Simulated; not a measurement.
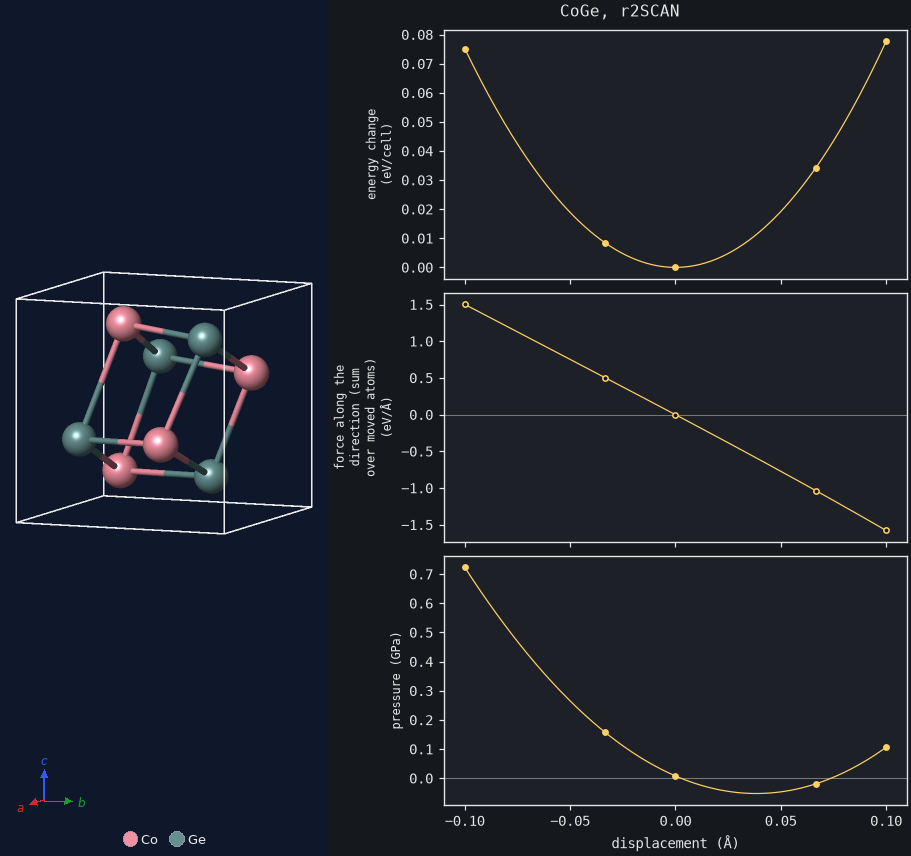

The figure shows the energy change, force along the direction (sum over moved atoms) and pressure against displacement for CoGe, space group P2_13 (No. 198). The cell is drawn beside the plot.

Structure:
```
CELL_PARAMETERS angstrom
4.58004 0.00000 0.00000
0.00000 4.58004 0.00000
0.00000 0.00000 4.58004
ATOMIC_POSITIONS crystal
Co 0.13640 0.13640 0.13640
Co 0.36360 0.86360 0.63640
Co 0.63640 0.36360 0.86360
Co 0.86360 0.63640 0.36360
Ge 0.83959 0.83959 0.83959
Ge 0.66041 0.16041 0.33959
Ge 0.33959 0.66041 0.16041
Ge 0.16041 0.33959 0.66041
```

Computed with an electronic-structure code: one atom of a crystal moved along a line, all else fixed, by plane-wave density functional theory with PAW datasets, free energies less that of the undisturbed cell, pressure positive in compression; scalar-relativistic. Level: r2SCAN, no spin polarisation.

```json
{"setting": "wave cutoff", "value": "500 eV"}
{"setting": "k mesh", "value": "10×10×10"}
{"setting": "occupations", "value": "Gaussian"}
{"setting": "smearing width", "value": "0.15 eV"}
{"setting": "k shift", "value": "(0, 0, 0) (mesh steps)"}
{"setting": "start", "value": "relaxed"}
{"setting": "moved atom", "value": "5"}
{"setting": "direction", "value": "(0.5774, 0.5774, 0.5774) (Cartesian unit vector)"}
```

> Is the given structure stable along this path?

Yes: the energy rises on both sides of the starting structure, which is therefore a minimum along this path.

> Read off the course of the force along the direction (sum over moved atoms).

It falls from 1.50 eV/Å at displacement −0.1000 Å to −1.58 eV/Å at 0.1000 Å, and changes sign near 0.000 Å.

> How does the pressure vary with displacement?

It goes from 0.723 GPa at displacement −0.1000 Å to 0.106 GPa at 0.1000 Å, not monotonically, with a low of −0.019 GPa at 0.0667 Å.

Keep in mind: no spin polarisation, a magnetic state may lie lower.

Timing: 5 of the runs behind this (r2SCAN single point; inputs of 8 atoms) needed 1.7 to 1.9 min of wall time each (median 1.9 min), on 2 threads of Intel Xeon Platinum 8488C (Sapphire Rapids) or Intel Xeon at 2.5 GHz (Skylake/Cascade Lake). Launch command: `dft run input.yaml --threads 2 --pin off --max-ram 5120MiB --backend cpu --events-out ev --progress --plain --runs-dir out`. The hosts were shared, so the times are rough. The program was a development build.
